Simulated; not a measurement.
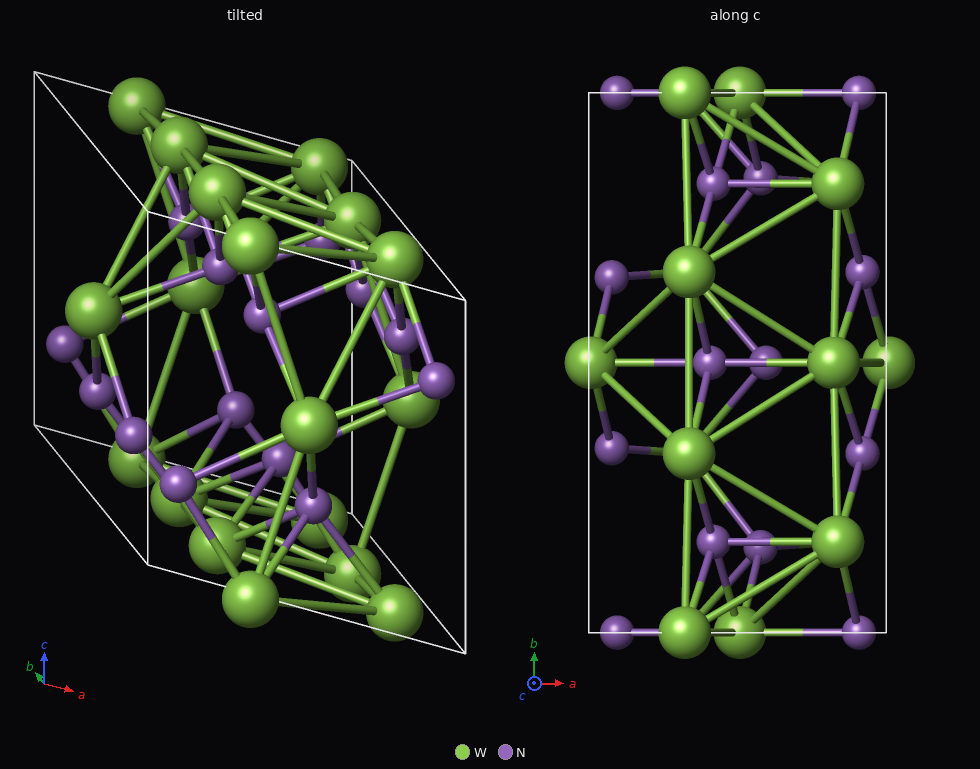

Shown here is a ball-and-stick view of the crystal, taken slightly off an axis and along the c axis. The parallelepiped is the conventional unit cell. Cell: a = 4.98 Å, b = 8.57 Å, c = 5.32 Å, α = 90.00°, β = 108.34°, γ = 90.00°.

The cell started as a structure listed in the Materials Project. Earlier steps of the study, as a rule a relaxation of our own, may have changed the cell and positions, so they can lie some per cent off the listed ones. The program was used for an electronic-structure calculation on it.

Summary of the structure:

Formula: W2N3. Space group Cm (No. 8), lattice base-centred monoclinic. Content of the cell: 8 W, 12 N (Z = 4). With all contacts inside bonding distance counted, the coordination numbers are W 10 to 14 (mean 12.5) and N 4.

Calculation details: DFT PBEsol, scalar-relativistic, plane waves, PAW; plane-wave cutoff 420 eV, k-points about 0.19 Å⁻¹ apart, Gaussian smearing of 0.1 eV, no spin polarisation.

Metal or not?

No gap: in this calculation bands cross the Fermi level.

How are the electrons shared out in a Bader analysis?

W +1.77 to +2.42 e; N -1.30 e.

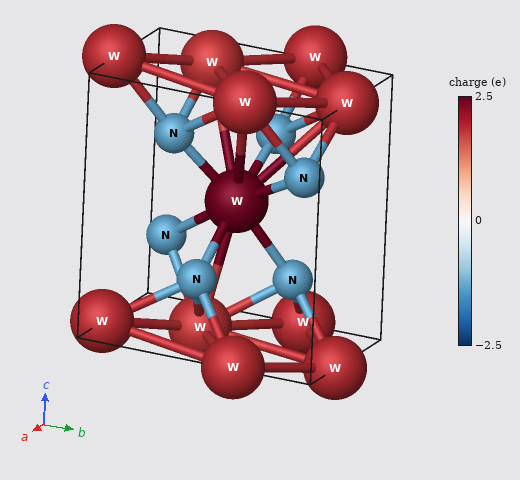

The atoms coloured by those charges. The run's cell of 10 atoms is drawn, so axes and origin can differ from the first picture.

Has the structure come to rest?

Yes. All forces vanish to within 0.01 eV/Å. The pressure is 0.0 GPa, close to zero.

Run time: the PBEsol single point behind this (10 atoms in its input) took 5.4 min of wall time on 2 threads of Arm Neoverse V2, with a peak memory of 1.9 GiB. Launch command: `dft run input.yaml --threads 2 --pin off --max-ram 5120MiB --backend cpu --events-out ev --progress --plain --runs-dir out`. The host was shared with other jobs. The program was a development build.
